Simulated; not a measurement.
## PtTe₂: single-point calculation

- system: PtTe₂ (slab, 3 atoms in the cell)
- method: DFT PBE+D3(BJ), scalar-relativistic, plane waves, PAW, PAW set soft_1, no spin polarisation

The structure derives from an entry of the Crystallography Open Database. Figures and captions count atoms from 1; the log counts them from 0 in places.

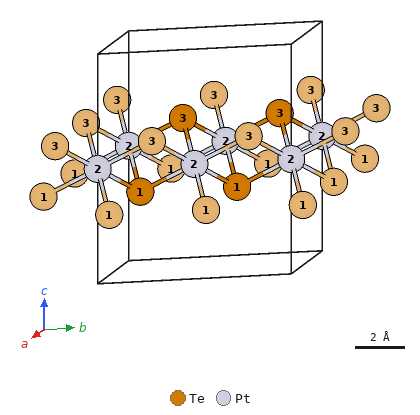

*The structure (ball-and-stick view of the 1 × 2 repeat of the cell, with the vacuum cut short, seen slightly off an axis; neighbours outside the cell are drawn fainter; atoms are numbered from 1 in the order of the input).*

Near neighbours in the crystal (not all of them lie inside the picture): Te has 3 Pt at 2.71 Å; Pt has 6 Te at 2.71 Å.

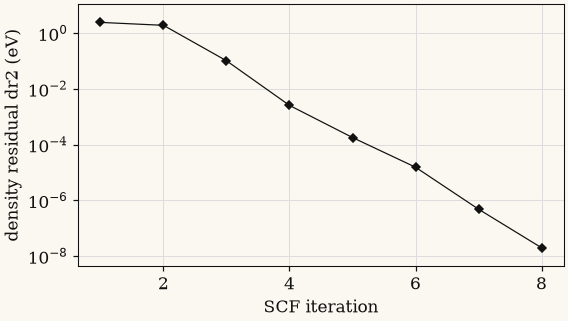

*Convergence of the self-consistent field: density residual dr2 against the SCF iteration.*

The residual falls at every step.

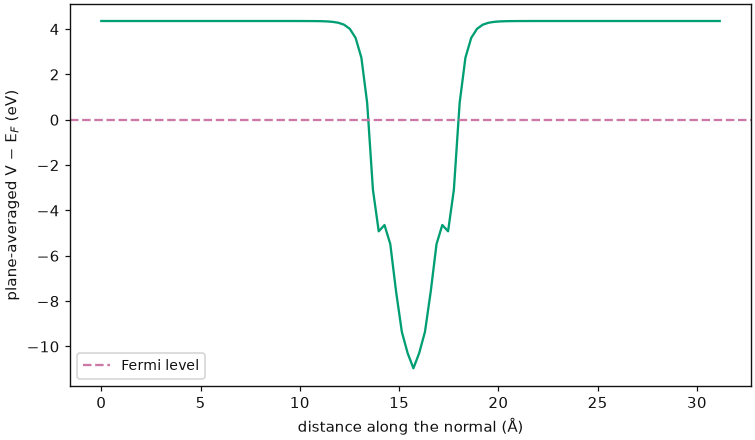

*Plane average of the electrostatic potential energy of an electron across the cell, from the Fermi level.*

The vacuum level lies 4.36 eV above the Fermi level.

These pictures come from the run below.

## Input file
```yaml
crystal:
  lattice:
    - [4.0531452611, 0.0, 0.0]
    - [-2.0265726306, 3.5101267613, 0.0]
    - [0.0, 0.0, 31.4387310764]
  atoms:
    - { symbol: Te, position: [0.6666666667, 0.3333333333, 0.4567513471] }
    - { symbol: Pt, position: [0.0, 0.0, 0.5] }
    - { symbol: Te, position: [0.3333333333, 0.6666666667, 0.5432486529] }
  periodic: [true, true, false]
basis:
  ecutwfc: 420
kpoints:
  mp_grid: { grid: [6, 6, 1] }
hamiltonian:
  xc: pbe
  pseudopotentials: { kind: paw, paw: { folder: soft_1 } }
  dispersion: d3bj
scf:
  occupations: { method: gaussian, width: 0.1 }
output:
  forces: true
  stress: true
  eigenvalues: true
```

Run as:
```bash
dft run input.yaml --threads 2 --pin off --max-ram 6144MiB --backend cpu --events-out ev --progress --plain --runs-dir out
```

## The program's output
```
Engine: dft, x86_64-unknown-linux-gnu
Pseudopotentials: kind: paw
Pseudopotential: Te, paw, valence charge 16, recommended cutoff 420 eV (normal), [file]
Pseudopotential: Pt, paw, valence charge 18, recommended cutoff 420 eV (normal), [file]
Functional definition: PBE
  parameter kappa = 0.804
  parameter beta = 0.06672455060314922
  exchange = pbe_x(kappa = kappa, mu = beta*pi^2/3)
  correlation = pbe_c(beta = beta)
Crystal: 3 atoms, lattice volume = 447.281 Å³
Basis set: ecut = 420 eV, 8745 PW (Γ), exchange–correlation on 60×60×432 points (8 copies of the dense FFT grid, shifted against one another)
Bands: 30, of which v1, the nominal top of the filled ones, is band 25 counted from 1 (24 counted from 0)
Symmetry: 12 space group operations
Space group: P-3m1 (ITA 164), of the structure as read, at distance tolerance 7.6e-5 Å
k-points: 7 of 36
Non-local potential: Te, projectors of the file, l = 0: 2, l = 1: 2, l = 2: 2, l = 3: 1
Non-local potential: Pt, projectors of the file, l = 0: 3, l = 1: 2, l = 2: 2, l = 3: 1
PAW form: soft (Blöchl's): semilocal exchange-correlation on the pseudo side does not see the compensation charge
PAW one-centre angular grid: Te, 590 points (default); XC on 64 Gauss nodes
PAW one-centre angular grid: Pt, 590 points (default); XC on 64 Gauss nodes
Initial density: superposition of atomic densities (neutral atoms: chi_scale 0, normalization atom)
Initial wavefunctions: pseudopotential atomic-orbital guess
Functional: x = pbe(κ = 0.804, μ = 0.2195149727645171), c = pbe(β = 0.06672455060314922)
SCF iter   1: F=—  HF=-26487.337977 eV  |F-HF|=—  |Δ(HF+E_count)|=         —  Δρ=2.39e-2  dr2=2.43e0  ethr=3.10e-3  ⟨swp⟩=15.0  Hψ=1446  notcnv=0
preconditioner: auto → Resta (q_TF=auto, 1.894 Å⁻¹)  ε∞=2.0  [insulator: Δε(μ)=1.391 eV  Ē_g=8.228 eV  σ=0.100 eV  W_gap=1.00  n_scr=60 (ndim 8)  ℏωp=8.2 eV  f_vac=0.781  D(μ)=0.00/eV (n_scr^D=0)  ε∞_Penn≈2.0  vacuum switching on, ρ_ref=4.9e-3 e/Å³]
SCF iter   2: F=—  HF=-26487.239055 eV  |F-HF|=—  |Δ(HF+E_count)|=   9.89e-2  Δρ=1.38e-2  dr2=1.91e0  ethr=3.10e-3  ⟨swp⟩=4.0  Hψ=570  notcnv=0  defer=7
SCF iter   3: F=—  HF=-26486.906642 eV  |F-HF|=—  |Δ(HF+E_count)|=   3.32e-1  Δρ=6.61e-3  dr2=1.02e-1  ethr=3.10e-3  ⟨swp⟩=2.9  Hψ=365  notcnv=0  defer=4
SCF iter   4: F=—  HF=-26486.891253 eV  |F-HF|=—  |Δ(HF+E_count)|=   1.54e-2  Δρ=9.51e-4  dr2=2.55e-3  ethr=2.04e-4  ⟨swp⟩=3.0  Hψ=393  notcnv=0  defer=6
SCF iter   5: F=—  HF=-26486.891670 eV  |F-HF|=—  |Δ(HF+E_count)|=   4.17e-4  Δρ=2.25e-4  dr2=1.79e-4  ethr=5.10e-6  ⟨swp⟩=4.0  Hψ=493  notcnv=0  defer=6
SCF iter   6: F=—  HF=-26486.891740 eV  |F-HF|=—  |Δ(HF+E_count)|=   7.07e-5  Δρ=4.35e-5  dr2=1.54e-5  ethr=3.59e-7  ⟨swp⟩=3.3  Hψ=389  notcnv=0  defer=6
SCF iter   7: F=—  HF=-26486.891852 eV  |F-HF|=—  |Δ(HF+E_count)|=   1.12e-4  Δρ=1.01e-5  dr2=4.80e-7  ethr=3.07e-8  ⟨swp⟩=3.4  Hψ=416  notcnv=0  defer=6
SCF iter   8: F=-26486.891853 eV  HF=-26486.891853 eV  |F-HF|=2.35e-8  |Δ(HF+E_count)|=   9.94e-7  Δρ=2.16e-6  dr2=1.98e-8  ethr=2.00e-10  ⟨swp⟩=19.9  Hψ=1377  notcnv=0
SCF 1 converged in 8 iterations: F = -26486.891853 eV  dr2 = 1.98e-8
  greatest PAW one-centre occupation: 1.000 electrons in one spin orbital (limit 2), on the Pt atom at site 1 (counted from 0), in its partial waves of l = 0
SCF converged after 8 iterations
Free energy (F): -26486.891853 eV
Harris-Foulkes:  -26486.891853 eV  (|F-HF|=2.35e-8)
Internal energy: -26486.891853 eV  (E = F + TS)
E sigma→0 (E₀):  -26486.891853 eV
Fermi energy:    -4.356060 eV
--- Per-component energies (eV) ---
  E_band       = -1595.484902
  E_kinetic    = 940.101974
  E_local      = -108291.927529  (includes V_loc(G=0)·N_el)
  E_nonlocal   = 334.176897
  E_hartree    = 53502.882118
  E_xc         = -476.795838
  E_vxc        = -474.537170  (∫ρ·V_xc dr)
  E_paw        = -18826.015177  (= ΣΔE_a)
  E_vpaw       = -1109.065262  (= ΣTr[D̂ρ^β])
  E_aug_tail   = 0.001255  (compensation charges beyond the density's cutoff)
  E_ewald      = 46331.686792
  E_disp       = -1.002346  (pairwise vdW)
  E_smearing   = -0.000000  (= −TS)
  E_closure    = -0.000000  (closes the sum)
  Σ components = -26486.891853   (vs F -26486.891853, Δ=0.00e0)
--- Forces (eV/Å), atoms counted from 1 ---
  atom   1  Te    -0.00000000    -0.00000000    -0.06426038
  atom   2  Pt    -0.00000000    -0.00000000     0.00000000
  atom   3  Te     0.00000000     0.00000000     0.06426038
  max |Σ_I F_I| component: 1.39e-17 eV/Å
--- 2D stress c σ (N/m, compression-positive) ---
       -1.376828       0.000000       0.000000
        0.000000      -1.376828       0.000000
        0.000000       0.000000       0.000000
  P = ½ c Tr σ = -1.3768 N/m
--- Band table (eV; the first three rows and the last of 7) ---
  k-point 0: bands = ["-103.6268", "-57.8002", "-57.8002", "-57.6978", "-41.6830", "-41.6830", "-41.6813", "-41.6813", "-41.6489", "-41.6489", "-41.6383", "-41.6383", "-41.6296", "-41.6290", "-17.5995", "-15.5524", "-9.8801", "-9.8801", "-9.7623", "-8.0839", "-8.0839", "-6.6252", "-5.3688", "-4.8772", "-4.8772", "-2.5135", "-2.5135", "-1.0027 (-1.0028°)", "-0.7770", "-0.1875"]
  k-point 1: bands = ["-103.6268", "-57.8009", "-57.8004", "-57.6978", "-41.6824", "-41.6821", "-41.6820", "-41.6807", "-41.6486", "-41.6480", "-41.6399", "-41.6385", "-41.6291", "-41.6284", "-17.3151", "-15.5636", "-9.9085", "-9.7386", "-9.5366", "-8.3802", "-8.1985", "-7.1657", "-5.5706", "-5.1844", "-4.9825", "-3.8247", "-2.7794", "-0.3482", "-0.2980", "-0.1847"]
  k-point 2: bands = ["-103.6268", "-57.8023", "-57.8008", "-57.6977", "-41.6833", "-41.6811", "-41.6803", "-41.6795", "-41.6479", "-41.6475", "-41.6420", "-41.6390", "-41.6279", "-41.6273", "-16.5896", "-15.6307", "-10.1771", "-9.4950", "-9.3989", "-8.7391", "-8.1746", "-7.5932", "-6.7284", "-6.1585", "-5.6513", "-3.6078", "-2.7956", "-1.3903", "0.4112", "0.6974"]
  k-point 6: bands = ["-103.6268", "-57.8022", "-57.8022", "-57.6976", "-41.6820", "-41.6806", "-41.6806", "-41.6783", "-41.6508", "-41.6444", "-41.6444", "-41.6381", "-41.6268", "-41.6268", "-15.7653", "-15.7653", "-10.3875", "-9.6957", "-9.6957", "-8.4339", "-8.4339", "-7.8632", "-7.1735", "-6.4682", "-6.4682", "-3.6820", "-3.6820", "-0.3096", "1.8239", "1.8239"]
  ° read free of the cell's end (the report's vacuum.weakly_bound_levels)
```

## Key numbers

| quantity | value |
| --- | --- |
| outcome | converged |
| electrons treated | 50 |
| free energy | −26486.8919 eV |
| vacuum level above the Fermi level, top face | 4.36 eV |
| vacuum level above the Fermi level, bottom face | 4.36 eV |
| Fermi energy | −4.356 eV |
| gap on the k-point mesh | 1.05 eV |
| vacuum level above the Fermi level (upper face) | 4.36 eV |
| largest force (length of the vector) | 0.064 eV/Å |
| hardware | 2 threads of AMD EPYC (Zen 5), 64 GiB of memory available, shared host |
| wall time | 1.4 s (CPU time 2.6 s) |
| peak memory | 0.72 GiB |

## Remarks

Spin–orbit coupling is left out, which matters for Pt.
